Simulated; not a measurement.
**Run report: CdHg$_{2}$Te$_{4}$, geometry relaxation (part 1 of 2)**

The run: geometry relaxation of CdHg$_{2}$Te$_{4}$ (7 atoms in the cell). Method and program: DFT PBE, scalar-relativistic, plane waves, PAW, PAW set soft_1, no spin polarisation.

The structure derives from a Materials Project entry. Figures and captions count atoms from 1; the log counts them from 0 in places.

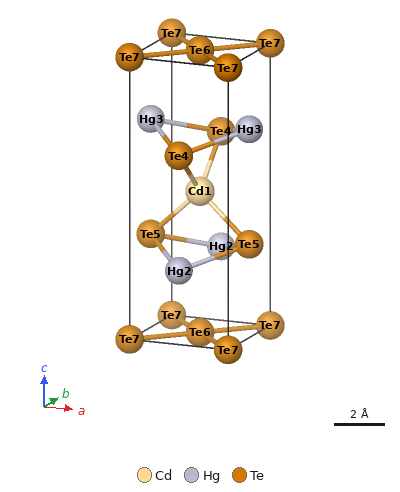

The input geometry (ball-and-stick view of the cell of the calculation, seen slightly off an axis; atoms are numbered from 1 in the order of the input). Near neighbours in the crystal (not all of them lie inside the picture): Cd has 4 Te at 2.94 Å; Hg has 4 Te at 3.17 Å; Te has 2 Cd at 2.94 Å and 4 Hg at 3.17 Å; Te has 4 Te at 3.06 Å.

## Input
```yaml
crystal:
  lattice:
    - [4.3278635, 0.0, 0.0]
    - [0.0, 4.3278635, 0.0]
    - [0.0, 0.0, 11.770303]
  atoms:
    - { symbol: Cd, position: [0.5, 0.5, 0.5] }
    - { symbol: Hg, position: [0.5, 0.0, 0.261706] }
    - { symbol: Hg, position: [0.0, 0.5, 0.738294] }
    - { symbol: Te, position: [0.5, 0.0, 0.669289] }
    - { symbol: Te, position: [0.0, 0.5, 0.330711] }
    - { symbol: Te, position: [0.5, 0.5, 0.0] }
    - { symbol: Te, position: [0.0, 0.0, 0.0] }
basis:
  ecutwfc: 420
kpoints:
  mp_grid: { grid: [8, 8, 4] }
hamiltonian:
  xc: pbe
  pseudopotentials: { kind: paw, paw: { folder: soft_1 } }
scf:
  occupations: { method: gaussian, width: 0.1 }
output:
  forces: true
  stress: true
  eigenvalues: true
relax:
  adjacent_minimum: "off"
  f_tol: 0.005
  max_steps: 80
  cell: { stress_tol: 0.05 }
```

Launched with:
```bash
dft run input.yaml --threads 4 --pin off --max-ram 8192MiB --backend cpu --events-out ev --progress --plain --runs-dir out
```

## Log
```
Engine: dft, x86_64-unknown-linux-gnu
Pseudopotentials: kind: paw
Pseudopotential: Cd, paw, valence charge 20, recommended cutoff 420 eV (normal), [file]
Pseudopotential: Hg, paw, valence charge 20, recommended cutoff 420 eV (normal), [file]
Pseudopotential: Te, paw, valence charge 16, recommended cutoff 420 eV (normal), [file]
Functional definition: PBE
  parameter kappa = 0.804
  parameter beta = 0.06672455060314922
  exchange = pbe_x(kappa = kappa, mu = beta*pi^2/3)
  correlation = pbe_c(beta = beta)
Crystal: 7 atoms, lattice volume = 220.463 Å³
Basis set: ecut = 420 eV, 4319 PW (Γ), exchange–correlation on 60×60×160 points (8 copies of the dense FFT grid, shifted against one another)
Bands: 75, of which v1, the nominal top of the filled ones, is band 62 counted from 1 (61 counted from 0)
Symmetry: 8 space group operations
Space group: P-4m2 (ITA 115), of the structure as read, at distance tolerance 6.0e-5 Å
k-points: 45 of 256 (time reversal used)
Non-local potential: Cd, projectors of the file, l = 0: 3, l = 1: 2, l = 2: 2, l = 3: 1
Non-local potential: Hg, projectors of the file, l = 0: 3, l = 1: 2, l = 2: 2, l = 3: 1
Non-local potential: Te, projectors of the file, l = 0: 2, l = 1: 2, l = 2: 2, l = 3: 1
PAW form: soft (Blöchl's): semilocal exchange-correlation on the pseudo side does not see the compensation charge
PAW one-centre angular grid: Cd, 590 points (default); XC on 64 Gauss nodes
PAW one-centre angular grid: Hg, 590 points (default); XC on 64 Gauss nodes
PAW one-centre angular grid: Te, 590 points (default); XC on 64 Gauss nodes
Initial density: superposition of atomic densities (chi_scale 0.1, normalization cell, long waves kept (reshape's long-wave potential 0.89 eV rms))
Initial wavefunctions: pseudopotential atomic-orbital guess
Functional: x = pbe(κ = 0.804, μ = 0.2195149727645171), c = pbe(β = 0.06672455060314922)
SCF iter   1: F=—  HF=-63809.008445 eV  |F-HF|=—  |Δ(HF+E_count)|=         —  Δρ=3.34e-2  dr2=3.28e1  ethr=3.10e-3  ⟨swp⟩=7.9  Hψ=14318  notcnv=0  defer=30
preconditioner: auto → LDOS  [metal: Δε(μ)=0.028 eV  Ē_g=10.065 eV  σ=0.100 eV  W_gap=0.16  n_scr=56 (ndim 8)  ℏωp=19.4 eV  f_vac=0.035  D(μ)=3.45/eV (n_scr^D=18)  β→1.0]
SCF iter   2: F=—  HF=-63806.796655 eV  |F-HF|=—  |Δ(HF+E_count)|=    2.21e0  Δρ=2.98e-2  dr2=4.22e0  ethr=3.10e-3  ⟨swp⟩=3.4  Hψ=7218  notcnv=0  defer=294
SCF iter   3: F=—  HF=-63806.006398 eV  |F-HF|=—  |Δ(HF+E_count)|=   7.90e-1  Δρ=8.32e-3  dr2=7.04e-1  ethr=3.10e-3  ⟨swp⟩=3.2  Hψ=7099  notcnv=0  defer=282
SCF iter   4: F=—  HF=-63805.880602 eV  |F-HF|=—  |Δ(HF+E_count)|=   1.26e-1  Δρ=2.25e-3  dr2=2.04e-2  ethr=5.68e-4  ⟨swp⟩=2.6  Hψ=5411  notcnv=0  defer=275
SCF iter   5: F=—  HF=-63805.878628 eV  |F-HF|=—  |Δ(HF+E_count)|=   1.97e-3  Δρ=1.18e-3  dr2=8.38e-3  ethr=1.64e-5  ⟨swp⟩=2.0  Hψ=5802  notcnv=0  defer=275
SCF iter   6: F=—  HF=-63805.877558 eV  |F-HF|=—  |Δ(HF+E_count)|=   1.07e-3  Δρ=3.21e-4  dr2=2.54e-3  ethr=6.76e-6  ⟨swp⟩=2.1  Hψ=4919  notcnv=0  defer=275
SCF iter   7: F=—  HF=-63805.877334 eV  |F-HF|=—  |Δ(HF+E_count)|=   2.24e-4  Δρ=8.11e-5  dr2=7.25e-5  ethr=2.05e-6  ⟨swp⟩=1.6  Hψ=3549  notcnv=0  defer=275
SCF iter   8: F=—  HF=-63805.877285 eV  |F-HF|=—  |Δ(HF+E_count)|=   4.90e-5  Δρ=1.90e-5  dr2=2.67e-6  ethr=5.85e-8  ⟨swp⟩=2.0  Hψ=3620  notcnv=0  defer=275
SCF iter   9: F=—  HF=-63805.877285 eV  |F-HF|=—  |Δ(HF+E_count)|=   2.14e-7  Δρ=6.55e-6  dr2=5.05e-7  ethr=2.15e-9  ⟨swp⟩=2.0  Hψ=4454  notcnv=0  defer=275
SCF iter  10: F=-63805.877285 eV  HF=-63805.877285 eV  |F-HF|=3.12e-8  |Δ(HF+E_count)|=   3.32e-8  Δρ=1.91e-6  dr2=3.57e-8  ethr=8.06e-11  ⟨swp⟩=14.8  Hψ=18391  notcnv=0
SCF 1 converged in 10 iterations: F = -63805.877285 eV  dr2 = 3.57e-8
  greatest PAW one-centre occupation: 1.000 electrons in one spin orbital (limit 2), on the Hg atom at site 2 (counted from 0), in its partial waves of l = 0
relax step   1: F+E_penalty+E_count = -63805.87728494 eV  Δ(F+E_penalty+E_count) = +0.000e0 eV  max|allowed force component| = 5.257e-2 eV/Å  Δτ_max = 0.0000 Å  P = -0.159 GPa  Ω = 220.463 Å³  (10 SCF iters, dr2 threshold 1.00e-7 eV, accepted)
Crystal: 7 atoms, lattice volume = 219.092 Å³
Basis set: ecut = 420 eV, 4303 PW (Γ), exchange–correlation on 60×60×160 points (8 copies of the dense FFT grid, shifted against one another)
Initial density: handed on by an earlier stage of this run
Initial wavefunctions: those handed on with the density
iter 1 solved again at ethr=8.72e-7 eV; its pass at ethr=3.10e-3 eV (dr2=1.08e-3 eV) is discarded
SCF iter   1: F=—  HF=-63805.884022 eV  |F-HF|=—  |Δ(HF+E_count)|=         —  Δρ=5.45e-4  dr2=1.02e-3  ethr=8.72e-7  ⟨swp⟩=2.1  Hψ=17901  notcnv=0
preconditioner: auto → LDOS  [metal: Δε(μ)=0.011 eV  Ē_g=9.929 eV  σ=0.100 eV  W_gap=0.06  n_scr=56 (ndim 8)  ℏωp=19.4 eV  f_vac=0.036  D(μ)=2.72/eV (n_scr^D=8)  β→1.0]
SCF iter   2: F=—  HF=-63805.883938 eV  |F-HF|=—  |Δ(HF+E_count)|=   8.38e-5  Δρ=3.47e-4  dr2=3.94e-4  ethr=8.19e-7  ⟨swp⟩=2.0  Hψ=5179  notcnv=0
SCF iter   3: F=—  HF=-63805.883761 eV  |F-HF|=—  |Δ(HF+E_count)|=   1.77e-4  Δρ=8.83e-5  dr2=3.17e-5  ethr=3.18e-7  ⟨swp⟩=2.0  Hψ=5897  notcnv=0
SCF iter   4: F=—  HF=-63805.883754 eV  |F-HF|=—  |Δ(HF+E_count)|=   6.98e-6  Δρ=1.93e-5  dr2=9.41e-7  ethr=2.56e-8  ⟨swp⟩=2.0  Hψ=4971  notcnv=0
SCF iter   5: F=-63805.883753 eV  HF=-63805.883753 eV  |F-HF|=1.37e-7  |Δ(HF+E_count)|=   1.34e-7  Δρ=7.23e-6  dr2=2.00e-7  ethr=4.00e-10  ⟨swp⟩=9.2  Hψ=15237  notcnv=0
SCF 2 converged in 5 iterations: F = -63805.883753 eV  dr2 = 2.00e-7
relax step   2: F+E_penalty+E_count = -63805.88375328 eV  Δ(F+E_penalty+E_count) = -6.468e-3 eV  max|allowed force component| = 3.967e-2 eV/Å  Δτ_max = 0.0178 Å  P = -0.114 GPa  Ω = 219.092 Å³  energy of the carried Pulay correction = +2.681e-4 eV  (5 SCF iters, dr2 threshold 4.96e-7 eV, accepted)
Crystal: 7 atoms, lattice volume = 217.494 Å³
Basis set: ecut = 420 eV, 4231 PW (Γ), exchange–correlation on 60×60×160 points (8 copies of the dense FFT grid, shifted against one another)
iter 1 solved again at ethr=2.23e-6 eV; its pass at ethr=3.10e-3 eV (dr2=2.77e-3 eV) is discarded
SCF iter   1: F=—  HF=-63805.886491 eV  |F-HF|=—  |Δ(HF+E_count)|=         —  Δρ=7.72e-4  dr2=2.35e-3  ethr=2.23e-6  ⟨swp⟩=2.5  Hψ=17147  notcnv=0
preconditioner: auto → LDOS  [metal: Δε(μ)=0.033 eV  Ē_g=9.964 eV  σ=0.100 eV  W_gap=0.18  n_scr=56 (ndim 8)  ℏωp=19.5 eV  f_vac=0.033  D(μ)=2.63/eV (n_scr^D=8)  β→1.0]
SCF iter   2: F=—  HF=-63805.886290 eV  |F-HF|=—  |Δ(HF+E_count)|=   2.01e-4  Δρ=4.24e-4  dr2=5.56e-4  ethr=1.89e-6  ⟨swp⟩=2.2  Hψ=4991  notcnv=0
SCF iter   3: F=—  HF=-63805.886153 eV  |F-HF|=—  |Δ(HF+E_count)|=   1.37e-4  Δρ=1.30e-4  dr2=5.88e-5  ethr=4.48e-7  ⟨swp⟩=2.1  Hψ=5875  notcnv=0
SCF iter   4: F=—  HF=-63805.886073 eV  |F-HF|=—  |Δ(HF+E_count)|=   7.99e-5  Δρ=2.23e-5  dr2=1.79e-6  ethr=4.74e-8  ⟨swp⟩=2.0  Hψ=4821  notcnv=0
SCF iter   5: F=—  HF=-63805.886073 eV  |F-HF|=—  |Δ(HF+E_count)|=   2.66e-7  Δρ=7.11e-6  dr2=1.13e-7  ethr=1.45e-9  ⟨swp⟩=2.0  Hψ=5178  notcnv=0
SCF iter   6: F=-63805.886073 eV  HF=-63805.886073 eV  |F-HF|=2.11e-10  |Δ(HF+E_count)|=   4.02e-8  Δρ=1.76e-6  dr2=8.50e-9  ethr=8.01e-11  ⟨swp⟩=8.1  Hψ=14366  notcnv=0
SCF 3 converged in 6 iterations: F = -63805.886073 eV  dr2 = 8.50e-9
relax step   3: F+E_penalty+E_count = -63805.88607297 eV  Δ(F+E_penalty+E_count) = -2.320e-3 eV  max|allowed force component| = 2.432e-2 eV/Å  Δτ_max = 0.0348 Å  P = +0.096 GPa  Ω = 217.494 Å³  energy of the carried Pulay correction = +5.844e-4 eV  (6 SCF iters, dr2 threshold 9.93e-8 eV, accepted)
Crystal: 7 atoms, lattice volume = 218.013 Å³
Basis set: ecut = 420 eV, 4263 PW (Γ), exchange–correlation on 60×60×160 points (8 copies of the dense FFT grid, shifted against one another)
iter 1 solved again at ethr=5.37e-7 eV; its pass at ethr=3.10e-3 eV (dr2=6.66e-4 eV) is discarded
SCF iter   1: F=—  HF=-63805.886490 eV  |F-HF|=—  |Δ(HF+E_count)|=         —  Δρ=1.59e-4  dr2=6.25e-4  ethr=5.37e-7  ⟨swp⟩=2.0  Hψ=13204  notcnv=0
preconditioner: auto → LDOS  [metal: Δε(μ)=0.042 eV  Ē_g=9.961 eV  σ=0.100 eV  W_gap=0.23  n_scr=56 (ndim 8)  ℏωp=19.5 eV  f_vac=0.034  D(μ)=2.73/eV (n_scr^D=8)  β→1.0]
SCF iter   2: F=—  HF=-63805.886466 eV  |F-HF|=—  |Δ(HF+E_count)|=   2.35e-5  Δρ=8.77e-5  dr2=1.20e-4  ethr=5.04e-7  ⟨swp⟩=1.9  Hψ=3707  notcnv=0
SCF iter   3: F=—  HF=-63805.886450 eV  |F-HF|=—  |Δ(HF+E_count)|=   1.64e-5  Δρ=4.21e-5  dr2=1.70e-5  ethr=9.70e-8  ⟨swp⟩=2.0  Hψ=4324  notcnv=0
SCF iter   4: F=—  HF=-63805.886372 eV  |F-HF|=—  |Δ(HF+E_count)|=   7.78e-5  Δρ=5.80e-6  dr2=2.96e-7  ethr=1.37e-8  ⟨swp⟩=2.0  Hψ=5975  notcnv=0
SCF iter   5: F=-63805.886372 eV  HF=-63805.886372 eV  |F-HF|=5.03e-9  |Δ(HF+E_count)|=   2.90e-8  Δρ=2.17e-6  dr2=1.02e-8  ethr=4.62e-11  ⟨swp⟩=9.6  Hψ=15552  notcnv=0
SCF 4 converged in 5 iterations: F = -63805.886372 eV  dr2 = 1.02e-8
relax step   4: F+E_penalty+E_count = -63805.88637216 eV  Δ(F+E_penalty+E_count) = -2.992e-4 eV  max|allowed force component| = 7.500e-3 eV/Å  Δτ_max = 0.0040 Å  P = +0.008 GPa  Ω = 218.013 Å³  energy of the carried Pulay correction = +4.812e-4 eV  (5 SCF iters, dr2 threshold 5.73e-8 eV, accepted)
Crystal: 7 atoms, lattice volume = 218.262 Å³
Basis set: ecut = 420 eV, 4271 PW (Γ), exchange–correlation on 60×60×160 points (8 copies of the dense FFT grid, shifted against one another)
iter 1 solved again at ethr=6.64e-7 eV; its pass at ethr=3.10e-3 eV (dr2=8.24e-4 eV) is discarded
SCF iter   1: F=—  HF=-63805.886580 eV  |F-HF|=—  |Δ(HF+E_count)|=         —  Δρ=2.23e-4  dr2=7.67e-4  ethr=6.64e-7  ⟨swp⟩=3.0  Hψ=13434  notcnv=0
preconditioner: auto → LDOS  [metal: Δε(μ)=0.041 eV  Ē_g=9.961 eV  σ=0.100 eV  W_gap=0.23  n_scr=56 (ndim 8)  ℏωp=19.5 eV  f_vac=0.034  D(μ)=2.77/eV (n_scr^D=8)  β→1.0]
SCF iter   2: F=—  HF=-63805.886562 eV  |F-HF|=—  |Δ(HF+E_count)|=   1.83e-5  Δρ=1.41e-4  dr2=2.34e-4  ethr=6.18e-7  ⟨swp⟩=2.0  Hψ=4292  notcnv=0
SCF iter   3: F=—  HF=-63805.886544 eV  |F-HF|=—  |Δ(HF+E_count)|=   1.83e-5  Δρ=4.20e-5  dr2=1.25e-5  ethr=1.88e-7  ⟨swp⟩=2.0  Hψ=4338  notcnv=0
SCF iter   4: F=—  HF=-63805.886515 eV  |F-HF|=—  |Δ(HF+E_count)|=   2.83e-5  Δρ=6.90e-6  dr2=1.45e-7  ethr=1.01e-8  ⟨swp⟩=2.0  Hψ=6189  notcnv=0
SCF iter   5: F=—  HF=-63805.886455 eV  |F-HF|=—  |Δ(HF+E_count)|=   5.99e-5  Δρ=2.19e-6  dr2=8.50e-9  ethr=1.17e-10  ⟨swp⟩=2.0  Hψ=4790  notcnv=0
SCF iter   6: F=-63805.886455 eV  HF=-63805.886455 eV  |F-HF|=2.33e-10  |Δ(HF+E_count)|=   5.82e-9  Δρ=5.93e-7  dr2=1.32e-9  ethr=2.84e-12  ⟨swp⟩=8.6  Hψ=14322  notcnv=0
SCF 5 converged in 6 iterations: F = -63805.886455 eV  dr2 = 1.32e-9
relax step   5: F+E_penalty+E_count = -63805.88645527 eV  Δ(F+E_penalty+E_count) = -8.311e-5 eV  max|allowed force component| = 1.149e-3 eV/Å  Δτ_max = 0.0093 Å  P = +0.001 GPa  Ω = 218.262 Å³  energy of the carried Pulay correction = +4.319e-4 eV  (6 SCF iters, dr2 threshold 3.52e-9 eV, accepted)
Initial wavefunctions: pseudopotential atomic-orbital guess (no wavefunctions were taken with the density)
iter 1 solved again at ethr=5.36e-7 eV; its pass at ethr=3.10e-3 eV (dr2=6.65e-4 eV) is discarded
SCF iter   1: F=—  HF=-63805.886032 eV  |F-HF|=—  |Δ(HF+E_count)|=         —  Δρ=3.11e-5  dr2=2.10e-7  ethr=5.36e-7  ⟨swp⟩=3.2  Hψ=22104  notcnv=0
eigensolver tolerance schedule: the retry pair's looser diagonalisation over-reported the residual by 3169.08 of it (diagonalisation noise at 1.21 of the residual, at the tolerance the schedule requests for it); recorded, not acted on — ethr = c·dr2/N_el stays at c = 1.0e-1
preconditioner: auto → LDOS  [metal: Δε(μ)=0.038 eV  Ē_g=9.962 eV  σ=0.100 eV  W_gap=0.21  n_scr=56 (ndim 8)  ℏωp=19.5 eV  f_vac=0.034  D(μ)=2.84/eV (n_scr^D=8)  β→1.0]
SCF iter   2: F=—  HF=-63805.885985 eV  |F-HF|=—  |Δ(HF+E_count)|=   4.63e-5  Δρ=7.15e-6  dr2=7.41e-8  ethr=1.69e-10  ⟨swp⟩=3.1  Hψ=7198  notcnv=0
SCF iter   3: F=—  HF=-63805.885985 eV  |F-HF|=—  |Δ(HF+E_count)|=   4.40e-8  Δρ=3.43e-6  dr2=2.11e-8  ethr=5.98e-11  ⟨swp⟩=2.1  Hψ=6073  notcnv=0
SCF iter   4: F=—  HF=-63805.885985 eV  |F-HF|=—  |Δ(HF+E_count)|=   9.07e-9  Δρ=6.78e-7  dr2=1.08e-9  ethr=1.71e-11  ⟨swp⟩=2.1  Hψ=5912  notcnv=0
SCF iter   5: F=—  HF=-63805.885985 eV  |F-HF|=—  |Δ(HF+E_count)|=   1.08e-9  Δρ=2.26e-7  dr2=9.40e-11  ethr=1.00e-12  ⟨swp⟩=2.0  Hψ=5165  notcnv=0
SCF iter   6: F=-63805.885985 eV  HF=-63805.885985 eV  |F-HF|=7.28e-12  |Δ(HF+E_count)|=  3.64e-11  Δρ=3.84e-8  dr2=5.62e-12  ethr=1.00e-12  ⟨swp⟩=8.4  Hψ=14163  notcnv=0
SCF 6 converged in 6 iterations: F = -63805.885985 eV  dr2 = 5.62e-12
relax step   6: F+E_penalty+E_count = -63805.88598539 eV  Δ(F+E_penalty+E_count) = +4.699e-4 eV  max|allowed force component| = 1.152e-3 eV/Å  Δτ_max = 0.0000 Å  P = +0.001 GPa  Ω = 218.262 Å³  stress off target by 6.00e-3 GPa  SCF on the basis re-selected at this cell (its energy is not comparable with the rows above)  (6 SCF iters)
```

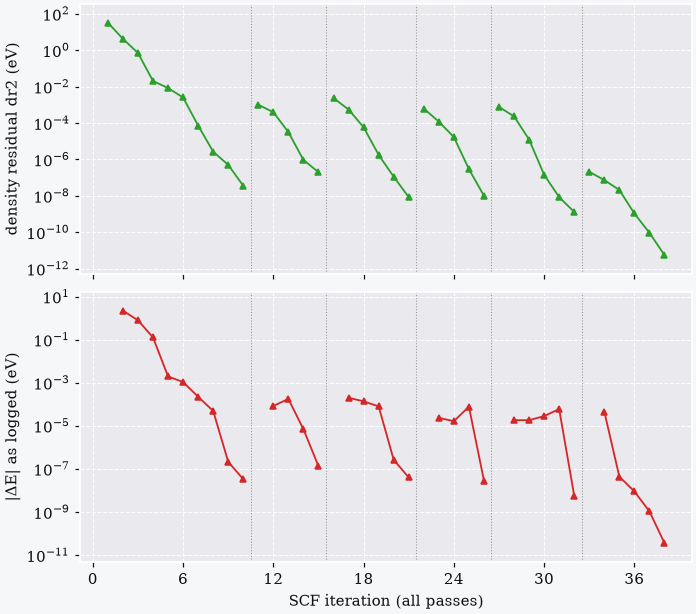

Convergence of the self-consistent field: density residual dr2 and size of the energy change against the SCF iteration. The dotted lines part the SCF passes of the relaxation: geometry steps, rejected trials and re-solves on a re-selected basis. The 6 passes take 5 to 10 iterations each, 38 in all.

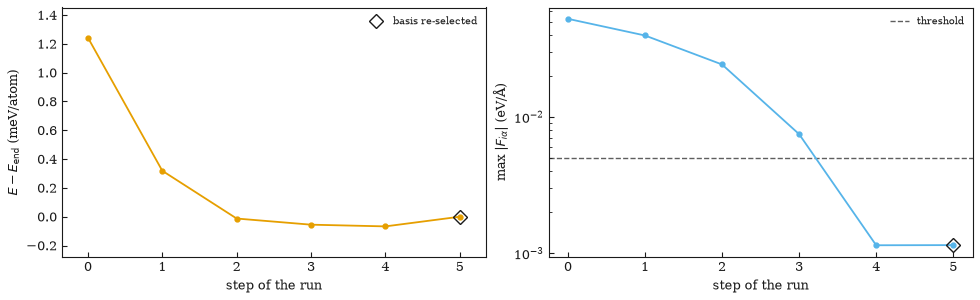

Progress of the relaxation, step by step (the first geometry is step 0 here and step 1 in the log).

A run of the PBE cell relaxation behind this (7 atoms in its input) took 83 s on 4 threads of AMD EPYC 7R43 (Zen 3), with a peak memory of 1.1 GiB. The host was shared, and the program was a development build.
